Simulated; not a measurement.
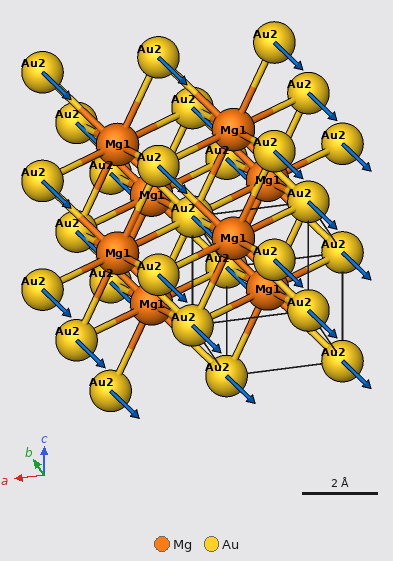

A scan of a crystal of MgAu (Pm-3m): the whole Au sublattice is shifted rigidly, towards the nearest copy of atom 1 (Mg) at 2.822 Å, all else fixed. The picture shows the reference cell. The blue arrows give the direction of positive displacement. Style: ball-and-stick. Shown: the cell of the calculation, repeated 2 × 2 × 2 with one cell outlined, from a free direction.

Theory: DFT PBEsol, scalar-relativistic, plane waves, PAW. Set-up: plane-wave cutoff 420 eV; k-point mesh 14 × 14 × 14; occupations gaussian; smearing width 0.15 eV; no spin polarisation. Energies (free energies at the smearing named) are counted from the cell as listed in its source, which wasn't relaxed.

```
CELL_PARAMETERS angstrom
3.25900 0.00000 0.00000
0.00000 3.25900 0.00000
0.00000 0.00000 3.25900
ATOMIC_POSITIONS crystal
Mg 0.50000 0.50000 0.50000
Au 0.00000 0.00000 0.00000
```

Question: Predict the energy profile (the displacement: −0.1000, −0.0750, −0.0500, −0.0250, 0.0000, 0.0125, 0.0250, 0.0375, 0.0500, 0.0625, 0.0750, 0.0875, 0.1000 Å).

Answer:
```tsv
displacement (Å)	E − E(ref) (meV/cell)
−0.1000	16.8
−0.0750	9.4
−0.0500	4.2
−0.0250	1.0
0.0000	0.0
0.0125	0.3
0.0250	1.0
0.0375	2.3
0.0500	4.2
0.0625	6.5
0.0750	9.4
0.0875	12.9
0.1000	16.8
```

Points that are alike by symmetry were computed once.

The lowest computed point lies at the displacement 0.00 Å (0.0 meV/cell). At the ends of the scan the energy is 16.8 meV/cell (−0.10 Å) and 16.8 meV/cell (0.10 Å). A fit over the points gives a curvature at zero of about 3.3 eV/Å² per cell. The well is symmetric. At the highest point the shortest interatomic distance is 2.72 Å, against 2.82 Å in the reference. The distortion takes the space group from Pm-3m to R3m.

Timing: 9 of the runs behind this (PBEsol single point; inputs of 2 atoms) took 4 to 17 s of wall time each (median 11 s), on one thread of Arm Neoverse V2. Launch command: `dft run input.yaml --threads 1 --pin off --max-ram 2560MiB --backend cpu --events-out ev --progress --plain --runs-dir out`. The hosts were shared, and the program was a development build.
